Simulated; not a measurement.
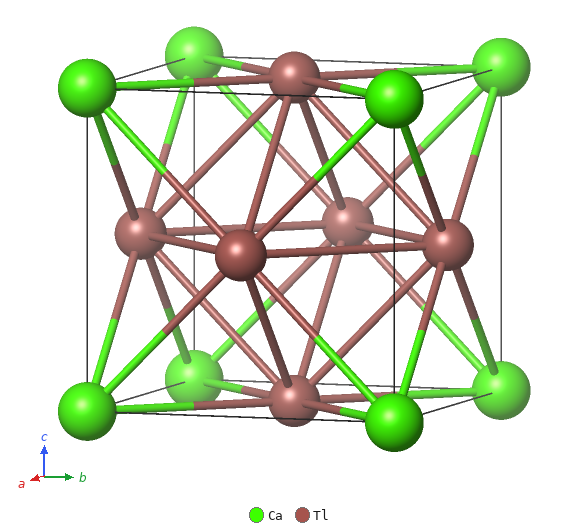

This ball-and-stick model is shown slightly off an axis. Atoms at the boundary of the conventional unit cell (the box) are drawn once for each face, edge or corner they touch. Cell: a = 4.89 Å, b = 4.89 Å, c = 4.89 Å, α = 90.00°, β = 90.00°, γ = 90.00°.

The initial geometry was a structure as deposited in the Crystallography Open Database. Earlier steps of the study may have refined or changed the cell and positions. An electronic-structure calculation with the program was run on it.

> What structure is drawn here?

The solid is CaTl3. Space group Pm-3m (No. 221), lattice primitive cubic. Its structure type: Cu₃Au (L1₂) type. Content of the cell: 1 Ca, 3 Tl (Z = 1). Around each Ca lie twelve Tl in a cuboctahedral arrangement at about 3.5 Å. The Tl atoms are each bonded to eight Tl and four Ca in a cuboctahedral arrangement (about 3.5 Å to Tl, 3.5 Å to Ca). The bonds build a three-dimensional framework.

Setup: DFT PBE, scalar-relativistic, plane waves, PAW; plane-wave cutoff 420 eV, a 10×10×10 sampling of the Brillouin zone, Gaussian smearing of 0.1 eV, no spin polarisation.

> How large a gap does the method give, if there is one?

No gap: in this calculation bands cross the Fermi level.

> List the Bader charges.

Ca +1.30 e; Tl -0.43 e.

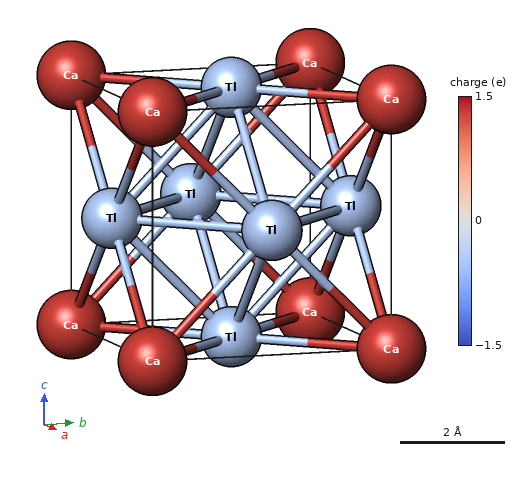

The atoms coloured by those charges. The run's cell of 4 atoms is drawn.

> Is the structure in equilibrium?

Yes. All forces vanish to within 0.01 eV/Å. The pressure is 0.0 GPa, close to zero.

Time and hardware: the PBE single point behind this (4 atoms in its input) took 58 s on one thread of Arm Neoverse V1. Command: `dft run input.yaml --threads 1 --pin off --max-ram 2560MiB --backend cpu --events-out ev --progress --plain --runs-dir out`. The host was shared, and the program was a development build.
